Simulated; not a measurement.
## Electronic structure of Bi2TeSe2 in real space

Input

```
crystal:
  lattice:
    - [2.0774626643, 1.1994236285, 9.647147924]
    - [-2.0774626643, 1.1994236285, 9.647147924]
    - [0.0, -2.3988472569, 9.647147924]
  atoms:
    - { symbol: Bi, position: [0.60194, 0.60194, 0.60194] }
    - { symbol: Bi, position: [0.39806, 0.39806, 0.39806] }
    - { symbol: Te, position: [0.0, 0.0, 0.0] }
    - { symbol: Se, position: [0.7884, 0.7884, 0.7884] }
    - { symbol: Se, position: [0.2116, 0.2116, 0.2116] }
hamiltonian:
  xc: pbe
  pseudopotentials: { kind: paw }
kpoints:
  mp_grid: { grid: [7, 7, 7] }
scf:
  occupations: { method: fermi_dirac, width: 0.05 }
output:
  forces: true
  stress: true
  eigenvalues: true
  write_density: true
  write_potential: true
  elf: true
  volumetric_format: npy
```

Launched as:

```sh
dft run input.yaml --threads 2 --pin off --max-ram 5632MiB --backend cpu --events-out ev --progress --plain --runs-dir out
```

Below, planes, directions and counts refer to the conventional cell (a = 4.15 Å, b = 4.15 Å, c = 28.94 Å, α = 90.00°, β = 90.00°, γ = 120.00°).

Space group R-3m; not relaxed (largest force 1.9 eV/Å); computed pressure about 6 GPa in this cell.

Method: Kohn-Sham DFT of a periodic cell, PBE, built-in PAW.

In a PAW calculation such maps are meaningful between the atoms, not at the nuclei.

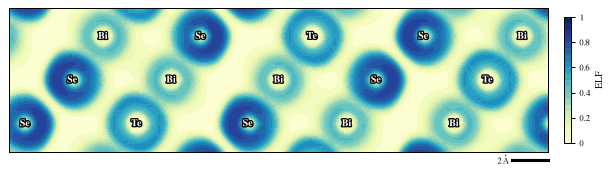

Figure 1. ELF on the (110) plane of the conventional cell.

Describe what can be read from this map.

Answer.
- The section cuts through Bi, Te and Se sites.
- Bi–Se (2.91 Å): the ELF is about 0.45 at the midpoint and 0.35 at its lowest between the atoms.
- Bi–Te (3.04 Å): the ELF is about 0.40 at the midpoint.
- The ELF also peaks beside Se, away from the bonds: lone-pair regions.
- The features right at Bi lie inside the PAW spheres, where the map follows smoothed inner orbitals and isn't to be read closely.

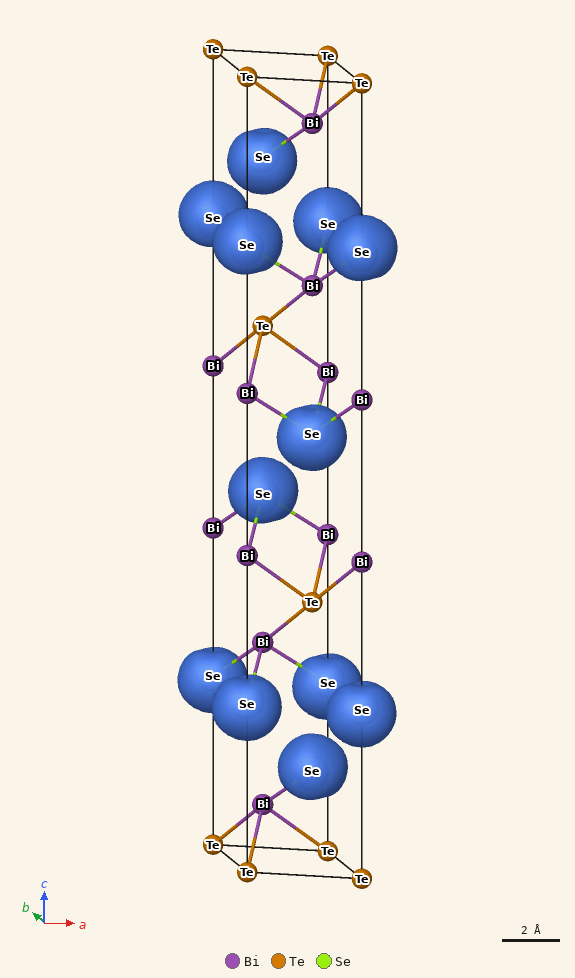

Figure 2. Isosurface of the ELF at 0.7 (blue), seen slightly off an axis. Only the valence region is drawn (cores and ρ < 0.01 e/Å³ removed). Sticks mark near contacts.

Describe the localisation domains.

Answer. The ELF exceeds this value in six regions wrapped around Se (the valence shell of each), counted in one cell of 15 atoms. Regions shared between cells count once.

Metal or insulator at this level of theory?

Answer. It is gapped, with a Kohn–Sham gap of 0.48 eV at the computed k-points (the band edges may lie off the mesh, which would make the gap smaller).
